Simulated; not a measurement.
**I: density, localisation and related maps**

Input

```
crystal:
  lattice:
    - [2.3773896325, -3.6342876406, -0.1598815673]
    - [2.3773896325, 3.6342876406, -0.1598815673]
    - [-1.6680719313, 0.0, 2.4185668454]
  atoms:
    - { symbol: I, position: [0.5, 0.5, 0.5] }
basis:
  ecutwfc: 420
kpoints:
  mp_grid: { grid: [12, 12, 18] }
  band_path:
    path:
      - [[0.0, 0.0, 0.0], [0.5, 0.5, -0.5], [0.7579903, 0.2420097, -0.5]]
      - [[0.2420097, -0.2420097, -0.5], [0.0, 0.0, -0.5], [0.0, 0.0, 0.0], [0.5, -0.5, 0.0]]
      - [[0.5, 0.0, -0.5], [0.0, 0.0, 0.0], [0.0, -0.5, 0.0]]
    npoints: 10
hamiltonian:
  xc: pbe
  dispersion: d3bj
scf:
  occupations: { method: gaussian, width: 0.1 }
output:
  forces: true
  stress: true
  eigenvalues: true
  populations: true
  dos: { projected: true, de: 0.02 }
  bader: false
  write_density: true
  write_potential: true
  elf: true
  volumetric_format: npy
magnetization:
  noncollinear: true
  spin_orbit: true
```

Command:

```sh
dft run input.yaml --threads 1 --pin off --max-ram 2560MiB --backend cpu --events-out ev --progress --plain --runs-dir out
```

Below, planes, directions and counts refer to the conventional cell (a = 4.73 Å, b = 7.27 Å, c = 2.94 Å, α = 90.00°, β = 127.97°, γ = 90.00°).

Space group C2/m; a cell that goes back to a database of computed crystals (as listed there, or changed since), not necessarily the ambient phase.

All numbers below come from an electronic-structure code, DFT PBE+D3(BJ), spin-orbit coupling, plane waves, PAW.

The density is the valence pseudo-density of a PAW calculation; it isn't the true density close to the nuclei.

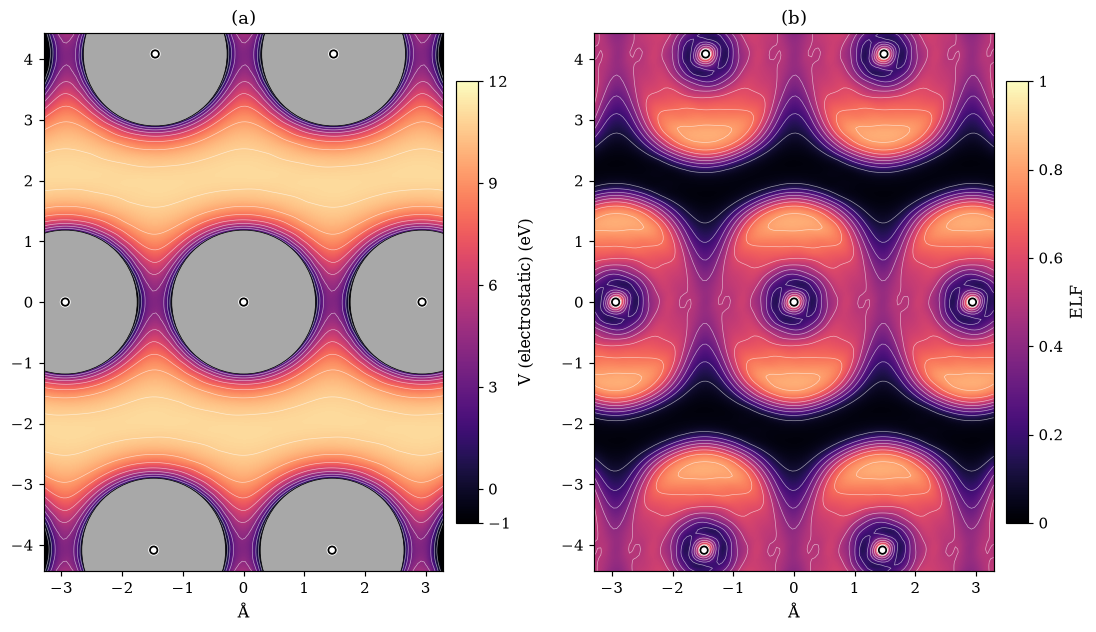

Figure 1. (a) electrostatic potential energy of an electron; (b) electron localisation function on the (11̄0) plane of the conventional cell. Circles mark the nuclei in the plane (I). Grey discs cover the atomic cores in the potential map.

Q: Interpret the plot.

A:
- The section cuts through I sites.
- I–I (2.94 Å): the ELF is about 0.40 at the midpoint.
- The ELF also peaks beside I, away from the bonds: lone-pair regions.
- Outside the cores the potential energy rises away from the atoms and is highest about 2.2 Å from the nearest atoms; its zero is arbitrary.

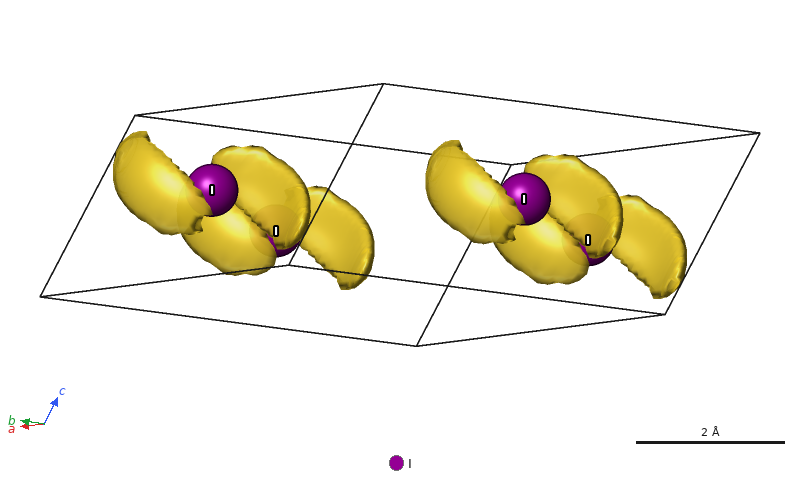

Figure 2. Isosurface of the ELF at 0.8 (yellow), seen at an oblique angle. Core shells and regions of very low density are left out.

Q: What do the ELF domains correspond to?

A: At this value the surface marks out four lobes on I, pointing away from the bonds (lone pairs, which may merge into one lobe), counted in one cell of 2 atoms. Regions shared between cells count once.

Q: Does the calculation make it a metal, or give it a gap?

A: It is gapless in this calculation (a metal or semimetal).

The PBE+D3(BJ) single point with spin-orbit coupling behind this took 4.7 min on one thread of Arm Neoverse N1, with a peak memory of 1.2 GiB. The host was shared with other jobs. The program was a development build.
